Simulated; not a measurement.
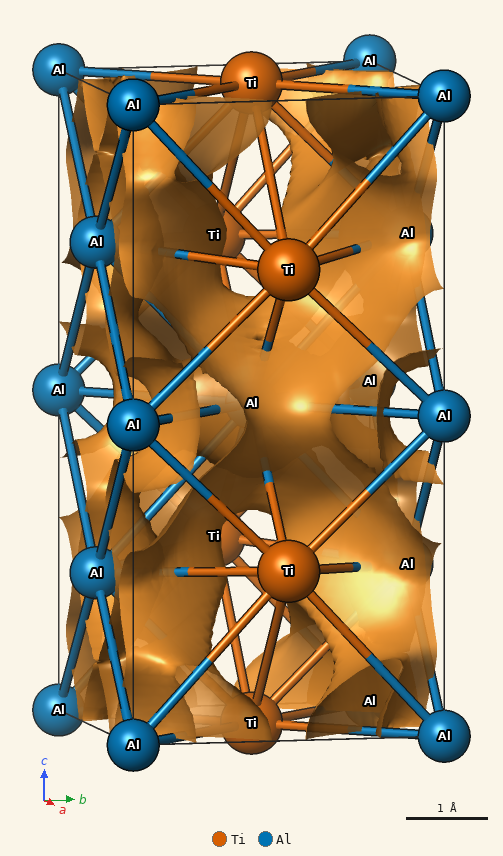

Ti3Al5. Isosurface of the electron localisation function at 0.55 (orange), seen slightly off an axis. Core shells and regions of very low density are left out. Sticks mark near contacts.

Space group Pmmm; a cell that goes back to a database of computed crystals (as listed there, or changed since), not necessarily the ambient phase; computed without spin polarisation.

These are results of DFT PBEsol, scalar-relativistic, plane waves, PAW, not measurements.

Core electrons are frozen (PAW), and the valence fields are smoothed inside the atomic spheres.

```
Ti Al
1.0
     3.87439    0.00000    0.00000
     0.00000    3.98956    0.00000
     0.00000    0.00000    8.02979
Ti Al
3 5
Direct
  0.00000 0.50000 0.26457
  0.00000 0.50000 0.73543
  0.50000 0.50000 0.00000
  0.00000 0.00000 0.00000
  0.00000 0.00000 0.50000
  0.50000 0.50000 0.50000
  0.50000 0.00000 0.24188
  0.50000 0.00000 0.75812
```

Q: Where are the electrons localised?

A: The ELF exceeds this value in one network that runs through the whole crystal, counted in one cell of 8 atoms. Regions shared between cells count once. Profiles from the grid: Ti–Al (2.71 Å): the ELF is about 0.35 at the midpoint. Al–Al (2.74 Å): the ELF peaks at about 0.70 between the atoms.

Q: Does the calculation give a band gap?

A: It is metallic or semimetallic at this level of theory: no gap opens.

The run behind this (8 atoms in its input) took 71 s of wall time on 2 threads of AMD EPYC 7R43 (Zen 3), with a peak memory of 0.78 GiB. The command was `dft run input.yaml --threads 2 --pin off --max-ram 5120MiB --backend cpu --events-out ev --progress --plain --runs-dir out`. The host was shared with other jobs. The program was a development build.
